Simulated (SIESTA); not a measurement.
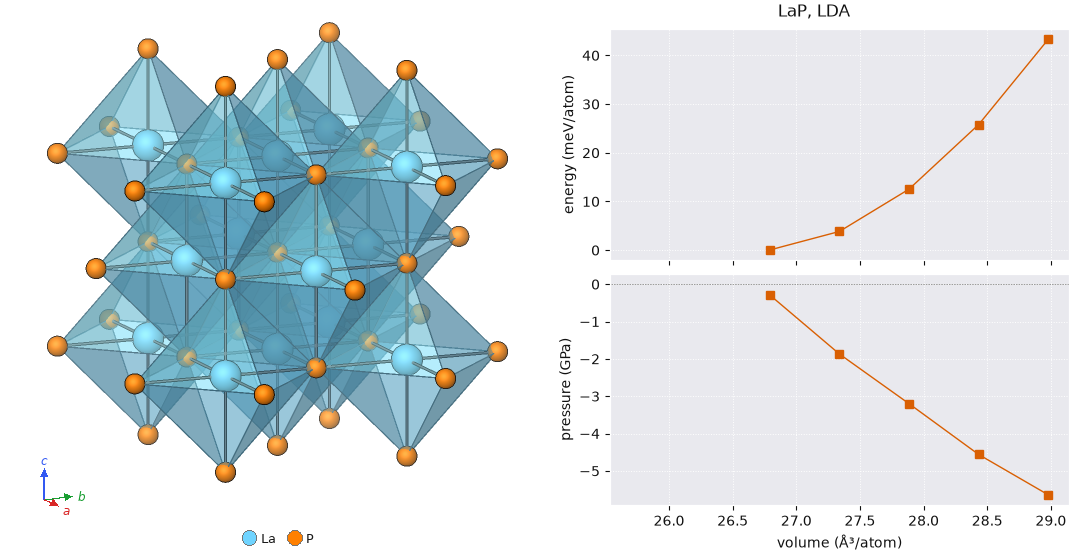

The plot gives the computed energy and pressure against volume for LaP, space group Fm-3m (No. 225). The conventional cell is drawn beside the plot.

Cell as given: a = 4.260 Å, b = 4.260 Å, c = 4.260 Å, α = 60.00°, β = 60.00°, γ = 60.00°; 2 atoms.

How it was computed, with SIESTA 5.4.2: DFT in numerical atomic orbitals with pseudopotentials, no spin polarisation; energies at scaled volumes of the given cell, shape and fractions fixed, counted from the fit's minimum, third-order Birch-Murnaghan fit. Level: LDA.

| setting | value |
| --- | --- |
| k mesh | 8×8×8 |
| occupations | Fermi–Dirac |
| smearing width | 0.05 eV |
| potentials | PseudoDojo 0.4 standard, converted to PSML, two zetas on semicore shells |
| program settings | basis DZP, mesh cutoff 800 Ry |

The points at volume 25.70 Å³/atom and 26.25 Å³/atom are left out of the plot. What values does the calculation give there?

```
volume (Å³/atom)  energy (meV/atom)  pressure (GPa)
           25.70               9.82            3.29
           26.25               1.94            1.41
```

Note: mulliken charges of long orbitals; potentials made for another functional.

Run time: a run of the LDA equation of state behind this (2 atoms in its input) took 4.8 min (wall time) on one thread of Intel Xeon 6975P-C (Granite Rapids). The host was shared with other jobs, which can slow a run.
